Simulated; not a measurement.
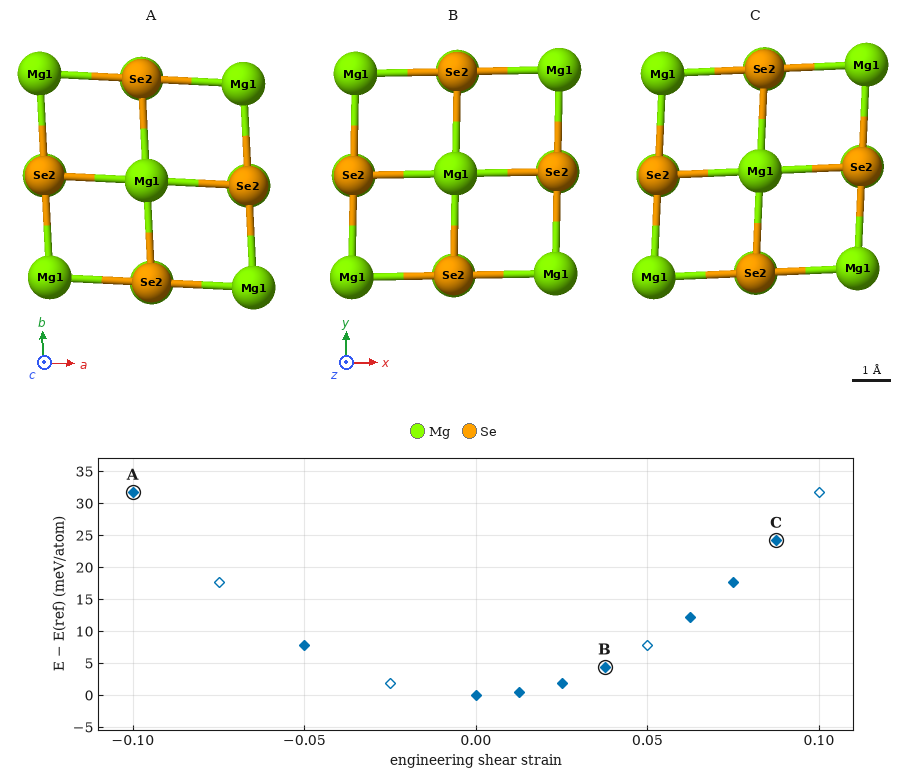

Crystalline MgSe (Fm-3m): the cell is strained in shear in the xy plane, with the atoms kept at their fractional coordinates. x, y and z are the Cartesian axes of the input. The lettered frames are marked on the plot. Hollow markers are points alike by symmetry, not computed again. The picture is a ball-and-stick view of the conventional cell (4 times the calculation's cell), seen along the c axis. Lengths and directions refer to the drawn axes.

All numbers below come from DFT r2SCAN, scalar-relativistic, plane waves, PAW. (plane-wave cutoff 500 eV; k-point mesh 8 × 8 × 8; occupations gaussian; smearing width 0.05 eV; no spin polarisation). Energies (free energies at the smearing named) are counted from the cell as listed in its source, which wasn't relaxed.

Question: Read off the main features of the energy profile.

Answer: The lowest computed point lies at the strain 0.00 (0.0 meV/atom). The unrelaxed reference is under a pressure of 0.8 GPa. The distortion takes the space group from Fm-3m to Immm. At the strain −0.10 the cell of the drawing goes a 5.451 → 5.458 Å, b 5.451 → 5.458 Å, γ 90.0° → 95.7°.

Cost: 8 of the runs behind this (r2SCAN single point; inputs of 2 atoms) needed 4.3 to 8.7 s of wall time each (median 6.6 s), on one thread of Arm Neoverse V1 or Arm Neoverse V2. Launch command: `dft run input.yaml --threads 1 --pin off --max-ram 2560MiB --backend cpu --events-out ev --progress --plain --runs-dir out`. The hosts were shared, so the times are rough. The program was a development build.
